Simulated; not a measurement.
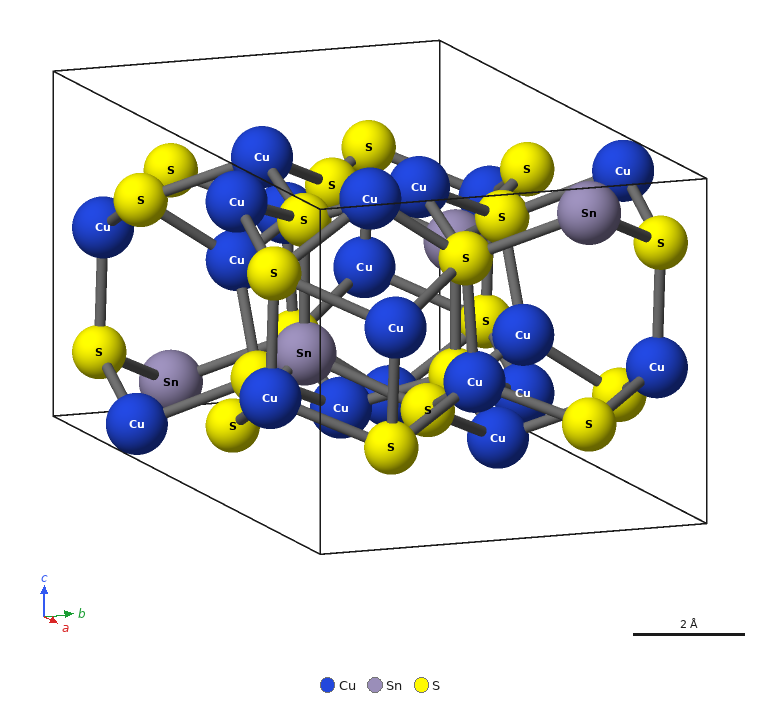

Fig. 1: The input geometry (ball-and-stick view of the cell of the calculation, seen slightly off an axis). An atom can appear more than once, as a periodic image.

Band-structure calculation, with input and output: Cu$_{4}$SnS$_{4}$ (part 1 of 2)

Cu$_{4}$SnS$_{4}$ (36 atoms in the cell), computed with DFT PBEsol, scalar-relativistic, plane waves, PAW, no spin polarisation.

The structure derives from a Materials Project entry.

The program's output:
```
scf.n_extra_bands = 90 over 228 filled bands (N_el = 456.0): the run solves 318 bands
Engine: dft, x86_64-unknown-linux-gnu
Pseudopotentials: kind: paw
Pseudopotential: Cu, paw, valence charge 19, recommended cutoff 420 eV (normal), Cu.paw
Pseudopotential: Sn, paw, valence charge 14, recommended cutoff 420 eV (normal), Sn.paw
Pseudopotential: S, paw, valence charge 6, recommended cutoff 420 eV (normal), S.paw
Functional definition: PBEsol
  exchange = pbesol_x
  correlation = pbesol_c
Crystal: 36 atoms, lattice volume = 639.850 Å³
Basis set: ecut = 420 eV, 12541 PW (Γ), exchange–correlation on 180×108×90 points (8 copies of the dense FFT grid, shifted against one another)
Bands: 318, of which v1, the nominal top of the filled ones, is band 228 counted from 1 (227 counted from 0)
Symmetry: 8 space group operations
Space group: Pnma (ITA 62), of the structure as read, at distance tolerance 8.6e-5 Å
k-points: 48 of 144
Non-local potential: Cu, projectors of the file, l = 0: 3, l = 1: 2, l = 2: 3, l = 3: 1
Non-local potential: Sn, projectors of the file, l = 0: 2, l = 1: 2, l = 2: 2, l = 3: 2
Non-local potential: S, projectors of the file, l = 0: 2, l = 1: 2, l = 2: 2
PAW form: soft (Blöchl's): semilocal exchange-correlation on the pseudo side does not see the compensation charge
PAW frozen core: Cu, regenerated for the run's functional, and the local potential with it (the file was generated under x = pbe(κ = 0.804, μ = 0.2195149727645171), c = pbe(β = 0.06672455060314922))
PAW frozen core: Sn, regenerated for the run's functional, and the local potential with it (the file was generated under x = pbe(κ = 0.804, μ = 0.2195149727645171), c = pbe(β = 0.06672455060314922))
PAW frozen core: S, regenerated for the run's functional, and the local potential with it (the file was generated under x = pbe(κ = 0.804, μ = 0.2195149727645171), c = pbe(β = 0.06672455060314922))
PAW one-centre angular grid: Cu, 590 points (default); XC on 64 Gauss nodes
PAW one-centre angular grid: Sn, 590 points (default); XC on 64 Gauss nodes
PAW one-centre angular grid: S, 110 points (default); XC on 64 Gauss nodes
Initial density: superposition of atomic densities (neutral atoms: chi_scale 0, normalization atom), corrected by the library's trained network
Initial wavefunctions: pseudopotential atomic-orbital guess
Functional: x = pbesol(κ = 0.804, μ = 0.12345679012345678), c = pbesol(β = 0.046)
SCF iter   1: F=—  HF=-143387.598560 eV  |F-HF|=—  |Δ(HF+E_count)|=         —  Δρ=9.57e-3  dr2=4.01e-1  ethr=1.77e-3  ⟨swp⟩=5.0  Hψ=57516  notcnv=0  defer=2678
preconditioner: auto → LDOS  [metal: Δε(μ)=0.044 eV  Ē_g=12.923 eV  σ=0.100 eV  W_gap=0.24  n_scr=188 (ndim 8)  ℏωp=26.6 eV  f_vac=0.060  D(μ)=1.58/eV (n_scr^D=2)  β→1.0]
SCF iter   2: F=—  HF=-143388.087351 eV  |F-HF|=—  |Δ(HF+E_count)|=   4.89e-1  Δρ=2.54e-2  dr2=2.52e0  ethr=8.79e-5  ⟨swp⟩=2.0  Hψ=28845  notcnv=0  defer=3987
SCF iter   3: F=—  HF=-143387.572797 eV  |F-HF|=—  |Δ(HF+E_count)|=   5.15e-1  Δρ=9.62e-3  dr2=5.25e-1  ethr=8.79e-5  ⟨swp⟩=2.1  Hψ=22561  notcnv=0  defer=3987
SCF iter   4: F=—  HF=-143387.481461 eV  |F-HF|=—  |Δ(HF+E_count)|=   9.13e-2  Δρ=2.25e-3  dr2=2.16e-2  ethr=8.79e-5  ⟨swp⟩=1.1  Hψ=17572  notcnv=0  defer=3130
SCF iter   5: F=—  HF=-143387.477716 eV  |F-HF|=—  |Δ(HF+E_count)|=   3.74e-3  Δρ=6.55e-4  dr2=2.38e-3  ethr=4.73e-6  ⟨swp⟩=2.0  Hψ=16980  notcnv=0  defer=3130
SCF iter   6: F=—  HF=-143387.477308 eV  |F-HF|=—  |Δ(HF+E_count)|=   4.08e-4  Δρ=1.34e-4  dr2=9.51e-5  ethr=5.23e-7  ⟨swp⟩=2.0  Hψ=17026  notcnv=0  defer=3130
SCF iter   7: F=—  HF=-143387.477474 eV  |F-HF|=—  |Δ(HF+E_count)|=   1.66e-4  Δρ=3.21e-5  dr2=5.11e-6  ethr=2.09e-8  ⟨swp⟩=2.0  Hψ=18017  notcnv=0  defer=3130
SCF iter   8: F=—  HF=-143387.477474 eV  |F-HF|=—  |Δ(HF+E_count)|=   4.36e-7  Δρ=1.37e-5  dr2=8.12e-7  ethr=1.12e-9  ⟨swp⟩=2.0  Hψ=17427  notcnv=0  defer=3130
SCF iter   9: F=—  HF=-143387.477474 eV  |F-HF|=—  |Δ(HF+E_count)|=   1.39e-7  Δρ=6.23e-6  dr2=1.91e-7  ethr=1.78e-10  ⟨swp⟩=2.0  Hψ=17442  notcnv=0  defer=3130
SCF iter  10: F=-143387.477474 eV  HF=-143387.477474 eV  |F-HF|=3.31e-8  |Δ(HF+E_count)|=   6.72e-9  Δρ=3.05e-6  dr2=3.97e-8  ethr=2.19e-11  ⟨swp⟩=16.3  Hψ=120980  notcnv=0
SCF 1 converged in 10 iterations: F = -143387.477474 eV  dr2 = 3.97e-8
  greatest PAW one-centre occupation: 1.000 electrons in one spin orbital (limit 2), on the Cu atom at site 15 (counted from 0), in its partial waves of l = 0
```

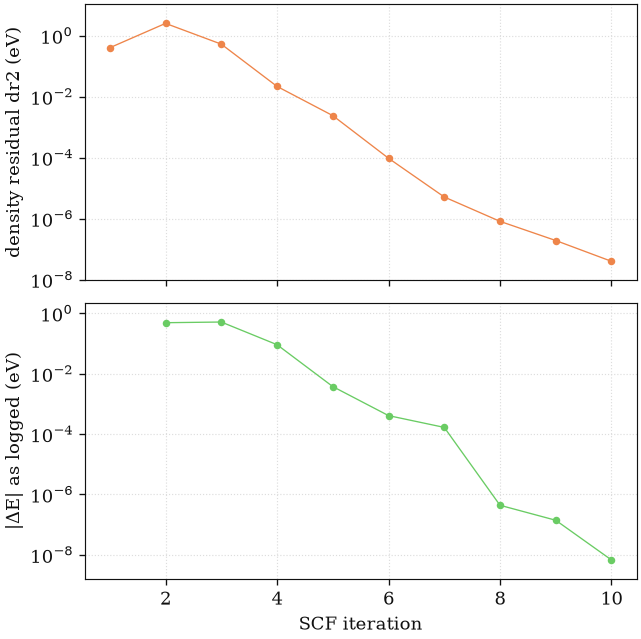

Fig. 2: Convergence of the self-consistent field: density residual dr2 and size of the energy change against the SCF iteration. The residual comes down, with one marked jump up, by a factor of about 6, at step 2.

```
NSCF: frozen V_eff on 124 k-points
NSCF: frozen V_eff on 100 k-points
SCF converged after 10 iterations
Free energy (F): -143387.477474 eV
Harris-Foulkes:  -143387.477474 eV  (|F-HF|=3.31e-8)
Internal energy: -143387.469967 eV  (E = F + TS)
E sigma→0 (E₀):  -143387.473721 eV
Entropy (-TS):   -0.007507 eV (-0.209 meV/atom)
Fermi energy:    10.003699 eV
--- Per-component energies (eV) ---
  E_band       = -7922.152444
  E_kinetic    = 7275.816418
  E_local      = -96830.317480  (includes V_loc(G=0)·N_el)
  E_nonlocal   = 6712.817249
  E_hartree    = 43702.398198
  E_xc         = -4468.013260
  E_vxc        = -3618.528489  (∫ρ·V_xc dr)
  E_paw        = -51727.508056  (= ΣΔE_a)
  E_vpaw       = -8866.753701  (= ΣTr[D̂ρ^β])
  E_aug_tail   = 0.004182  (compensation charges beyond the density's cutoff)
  E_ewald      = -48058.097001
  E_core_change = 5.429783  (= ΣΔE_core)
  E_smearing   = -0.007507  (= −TS)
  E_closure    = 0.000000  (closes the sum)
  Σ components = -143387.477474   (vs F -143387.477474, Δ=0.00e0)
--- Forces (eV/Å), atoms counted from 1 ---
  atom   1  Cu    -0.00004208     0.00000000     0.00089285
  atom   2  Cu    -0.00015532     0.00075616     0.00117441
  atom   3  Cu     0.00004208     0.00000000     0.00089285
  atom   4  Cu    -0.00002829     0.00000000    -0.00057428
  atom   5  Cu     0.00015532    -0.00075616     0.00117441
  atom   6  Cu     0.00004208     0.00000000    -0.00089285
  atom   7  Cu    -0.00015532    -0.00075616     0.00117441
  atom   8  Cu    -0.00015532     0.00075616    -0.00117441
  atom   9  Cu    -0.00015532    -0.00075616    -0.00117441
  atom  10  Cu     0.00015532    -0.00075616    -0.00117441
  atom  11  Cu     0.00015532     0.00075616     0.00117441
  atom  12  Cu    -0.00004208     0.00000000    -0.00089285
  atom  13  Cu     0.00015532     0.00075616    -0.00117441
  atom  14  Cu     0.00002829     0.00000000    -0.00057428
  atom  15  Cu     0.00002829    -0.00000000     0.00057428
  atom  16  Cu    -0.00002829     0.00000000     0.00057428
  atom  17  Sn    -0.00029181     0.00000000     0.00011567
  atom  18  Sn     0.00029181    -0.00000000    -0.00011567
  atom  19  Sn    -0.00029181    -0.00000000    -0.00011567
  atom  20  Sn     0.00029181    -0.00000000     0.00011567
  atom  21  S     -0.00270971     0.00000000    -0.00077298
  atom  22  S     -0.00005901     0.00251740     0.00008702
  atom  23  S     -0.00005901    -0.00251740    -0.00008702
  atom  24  S      0.00053032     0.00000000     0.00177040
  atom  25  S     -0.00053032    -0.00000000    -0.00177040
  atom  26  S     -0.00270971     0.00000000     0.00077298
  atom  27  S      0.00005901    -0.00251740     0.00008702
  atom  28  S     -0.00005901     0.00251740    -0.00008702
  atom  29  S      0.00270971     0.00000000    -0.00077298
  atom  30  S      0.00270971     0.00000000     0.00077298
  atom  31  S      0.00005901     0.00251740     0.00008702
  atom  32  S     -0.00053032    -0.00000000     0.00177040
  atom  33  S      0.00005901    -0.00251740    -0.00008702
  atom  34  S     -0.00005901    -0.00251740     0.00008702
  atom  35  S      0.00005901     0.00251740    -0.00008702
  atom  36  S      0.00053032     0.00000000    -0.00177040
  max |Σ_I F_I| component: 6.51e-18 eV/Å
--- Stress (GPa, compression-positive) ---
       -0.000466       0.000000       0.000000
        0.000000      -0.007274       0.000000
        0.000000       0.000000       0.006532
  P = ⅓ Tr σ = -0.0004 GPa (-0.004 kbar)
--- Band table (eV; the first three rows and the last of 48) ---
  k-point 0: bands = ["-102.0830", "-102.0830", "-102.0830", "-102.0829", "-102.0829", "-102.0829", "-102.0829", "-102.0828", "-102.0730", "-102.0729", ... 108 levels left out ..., "4.6029", "4.6623", "4.7011", "4.7219", "4.7471", "4.8298", "4.8384", "4.8544", "5.0377", "5.0611", "5.0805", "5.0836", "5.0897", "5.0990", "5.1233", "5.1534", "5.1667", "5.1752", "5.3322", "5.3459", "5.3939", "5.4531", "5.4944", "5.5799", "5.5815", "5.6045", "5.6878", "5.7237", "5.7265",
      "5.8472", "6.6854", "6.6925", "6.7074", "6.7191", "6.8087", "6.8687", "6.9021", "6.9323", "6.9980", "7.0180", "7.0193", "7.0289", "7.0455", "7.0700", "7.0877", "7.1034", "7.1232", "7.1619", "7.2280", "7.2618", "7.2821", "7.3018", "7.3349", "7.3515", "7.3558", "7.3576", "7.3730", "7.3830", "7.3943", "7.4165", "7.4275", "7.5250", "7.5547", "7.5570", "7.5603", "7.5735", "7.6055", "7.6487", "7.6665",
      "7.7061", "7.7119", "7.7233", "7.7626", "7.7653", "7.7656", "7.7706", "7.8353", "7.9054", "7.9311", "7.9358", "7.9572", "7.9642", "8.0056", "8.0517", "8.1131", "8.1258", "8.1451", "8.1591", "8.1652", "8.2533", "8.2633", "8.2782", "8.2937", "8.3902", "8.4876", "8.6176", "8.8928", "9.0107", "9.1420", "9.1662", "9.2120", "9.2618", "9.3070", "9.4991", "9.5851", "9.6245", "9.6464", "9.6539", "9.8459",
      "9.9013", "10.0312", "10.2397", "10.2669", "10.5190", "11.4615", "11.7825", "11.9198", "12.2588", "12.4248", "12.5139", "12.5346", "12.6363", "12.6364", "12.7496", "12.8416", "12.9816", "13.0940", "13.3714", "13.4727", "13.5888", "13.8645", "14.1203", "14.1623", "14.2223", "14.3056", "14.3814", "14.5023", "14.5152", "14.6012", "14.8271", "14.9139", "15.0789", "15.4023", "15.5258", "15.5363", "15.5615", "15.8607", "15.9315", "15.9344",
      "15.9424", "16.0431", "16.1880", "16.2400", "16.2503", "16.4239", "16.4873", "16.7068", "16.7197", "16.7566", "16.7684", "16.8094", "16.9476", "16.9896", "17.1633", "17.2525", "17.2592", "17.3413", "17.4255", "17.4301", "17.4530", "17.5054", "17.5919", "17.6563", "18.0022", "18.0967", "18.2520", "18.4262", "18.4273", "18.7762", "18.8011", "18.9672", "19.0003", "19.3128", "19.3780", "19.7905", "19.8097", "19.9182", "19.9420", "20.1410",
      "20.2048", "20.3310", "20.3610", "20.4768", "20.5678", "20.5951", "20.7249", "20.9619", "21.0649", "21.0782", "21.1848"]
  k-point 1: bands = ["-102.0830", "-102.0830", "-102.0830", "-102.0829", "-102.0829", "-102.0829", "-102.0829", "-102.0828", "-102.0729", "-102.0729", ... 108 levels left out ..., "4.5245", "4.6165", "4.6247", "4.7180", "4.7433", "4.9203", "4.9468", "5.0124", "5.0416", "5.0794", "5.1190", "5.1197", "5.1505", "5.1513", "5.1647", "5.1989", "5.2221", "5.2820", "5.3316", "5.3417", "5.3940", "5.4764", "5.5525", "5.5804", "5.5852", "5.6087", "5.6760", "5.7183", "5.7577",
      "5.8514", "6.6800", "6.6860", "6.7026", "6.7675", "6.8292", "6.8726", "6.9030", "6.9447", "6.9708", "6.9990", "7.0036", "7.0082", "7.0261", "7.0735", "7.0758", "7.0974", "7.1076", "7.2409", "7.2486", "7.2529", "7.3004", "7.3069", "7.3087", "7.3328", "7.3332", "7.3582", "7.3596", "7.3998", "7.4497", "7.4499", "7.5166", "7.5225", "7.5444", "7.5467", "7.5665", "7.5715", "7.6290", "7.6437", "7.6551",
      "7.6753", "7.7262", "7.7373", "7.7694", "7.7942", "7.8095", "7.8143", "7.8338", "7.8907", "7.9049", "7.9249", "7.9941", "7.9963", "8.0210", "8.0831", "8.1233", "8.1512", "8.1533", "8.1791", "8.1801", "8.2606", "8.3260", "8.3264", "8.4193", "8.4593", "8.4812", "8.5803", "8.8075", "9.0260", "9.0449", "9.1261", "9.1659", "9.2376", "9.2623", "9.2770", "9.4873", "9.4930", "9.5618", "9.5661", "9.8203",
      "9.9664", "10.0282", "10.2123", "10.4319", "10.5765", "11.4728", "11.8274", "11.8764", "11.8878", "12.1342", "12.1532", "12.4069", "12.4832", "12.7674", "12.7979", "13.1327", "13.1613", "13.2424", "13.4478", "13.4999", "13.6497", "13.6745", "14.0100", "14.0258", "14.1029", "14.3135", "14.3641", "14.4971", "14.5112", "14.6217", "14.6350", "14.8515", "15.3097", "15.3167", "15.3457", "15.4235", "15.5005", "15.5410", "15.5695", "15.7370",
      "15.7408", "15.8551", "15.9931", "16.0405", "16.1867", "16.1987", "16.4181", "16.5249", "16.6487", "16.6711", "16.7470", "16.8803", "16.9485", "17.2128", "17.2704", "17.2929", "17.3795", "17.3841", "17.5604", "17.5737", "17.6041", "17.7185", "17.7467", "17.8520", "18.0903", "18.1847", "18.4042", "18.4726", "18.4981", "18.5967", "18.8832", "19.1118", "19.3204", "19.4869", "19.6336", "19.6864", "19.7618", "19.8558", "19.8958", "20.1539",
      "20.2218", "20.2683", "20.4463", "20.4804", "20.4934", "20.6624", "20.8243", "20.9679", "21.0712", "21.1944", "21.1947"]
```

Timing: the PBEsol single point behind this (36 atoms in its input) took 19 min (wall time) on 8 threads of Intel Xeon at 2.5 GHz (Skylake/Cascade Lake), with a peak memory of 18 GiB. The command was `dft run input.yaml --threads 8 --pin off --max-ram 22528MiB --backend cpu --events-out ev --progress --plain --runs-dir out`. The host was shared, and the program was a development build.
